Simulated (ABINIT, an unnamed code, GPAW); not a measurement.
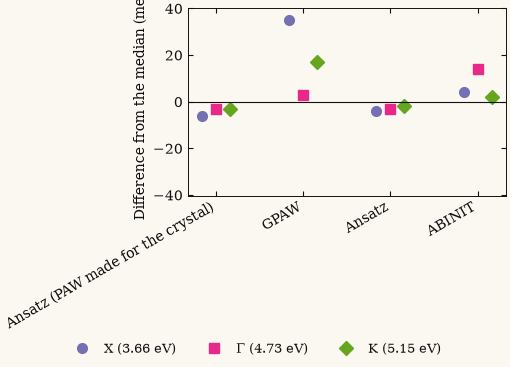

Lowest conduction level at each named k point, counted from the valence-band top at Γ, for rocksalt CaO, space group Fm-3m (No. 225), 2 atoms in the primitive cell; cubic a = 4.807 Å. Four runs by three programs used PBE (no spin polarisation, no spin-orbit coupling) on the same cell and 8×8×8 k mesh. The plot shows each result less the median of the plane-wave and all-electron runs, which the legend gives.

**How well do the programs agree?**

The plane-wave and all-electron programs (unnamed code, ABINIT, GPAW and the unnamed code (PAW made for the crystal)) agree within 42 meV at these points.

```csv
program,kind,valence electrons,X (eV),Γ (eV),K (eV)
unnamed code (PAW made for the crystal),all-electron,–,3.652,4.727,5.143
GPAW,plane waves,16,3.693,4.733,5.163
unnamed code,plane waves,16,3.654,4.727,5.144
ABINIT,plane waves,16,3.662,4.744,5.148
```

Settings. PAW data sets made for the crystal, Fermi-Dirac smearing of 0.05 eV (unnamed code). GPAW PAW data sets (gpaw-data 1.2.1), 600 eV cutoff, Fermi-Dirac smearing of 0.05 eV (GPAW). Unnamed-code PAW, 420 eV cutoff, fixed occupations (unnamed code). PseudoDojo NC SR PBE v0.4.1 standard, 952 eV cutoff, Fermi-Dirac smearing of 0.05 eV (ABINIT 10.8.3 (patched build)).

LDA, GGA and most meta-GGA functionals understate gaps. The cell is a database's computed one.

Wall time of the runs: PBE single point in the unnamed code (2 atoms), 3.1 s on one thread; PBE phonon run in the unnamed code, 18 s on 2 threads. They ran on Arm Neoverse V1 or Arm Neoverse V2. The hosts were shared with other jobs. The unnamed code was a development build.
